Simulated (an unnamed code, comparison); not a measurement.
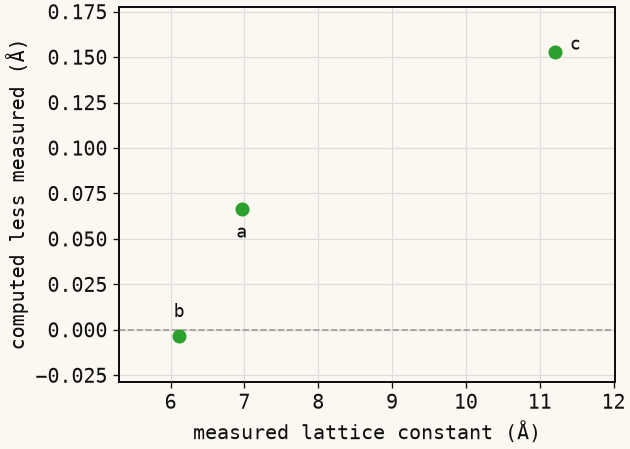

The picture above shows the comparison of calculated and measured values of the lattice constant for MgNH₁₆PO₁₀, space group Pmn2_1 (No. 31). The deviations are plotted against the measured values.

Computed with the unnamed code: density functional and related methods for the ideal system with static nuclei, beside a published experiment.

method PBE; wave cutoff 420 eV; k mesh 4x4x2.

The measurement: X-ray diffraction; bulk crystal.

Q: How well does the calculation follow the measurement?

A: The mean deviation, computed less measured, is 0.07 Å and the mean absolute deviation 0.07 Å.

Q: Which value is missed most?

A: The largest miss is that of c: 11.36 computed against 11.21 Å measured.

Caveats: measured value quoted from an earlier experiment; about the measurement of a: literature value from cited reference; measurement temperature not stated; same lattice constant in the same Pmn2_1 setting; measured at an unstated temperature, computed with static nuclei; about the measurement of b: literature value from cited reference; measurement temperature not stated; same lattice constant in the same Pmn2_1 setting; measured at an unstated temperature, computed with static nuclei; about the measurement of c: literature value from cited reference; measurement temperature not stated; same lattice constant in the same Pmn2_1 setting; measured at an unstated temperature, computed with static nuclei.

Run times: 7 of the runs behind this (unnamed code; inputs of 58 atoms) needed 8.1 s to 2.5 min of wall time each (median 2 min), on 8 threads of Intel Xeon 6975P-C (Granite Rapids). Among them: PBE+D3(BJ) single point, 8.1 s; PBE+D3(BJ) cell relaxation (2 runs), 87 s to 2 min each; PBE cell relaxation, 2 min. This isn't a like-for-like benchmark. The hosts were shared, so the times are rough. The unnamed code was a development build.
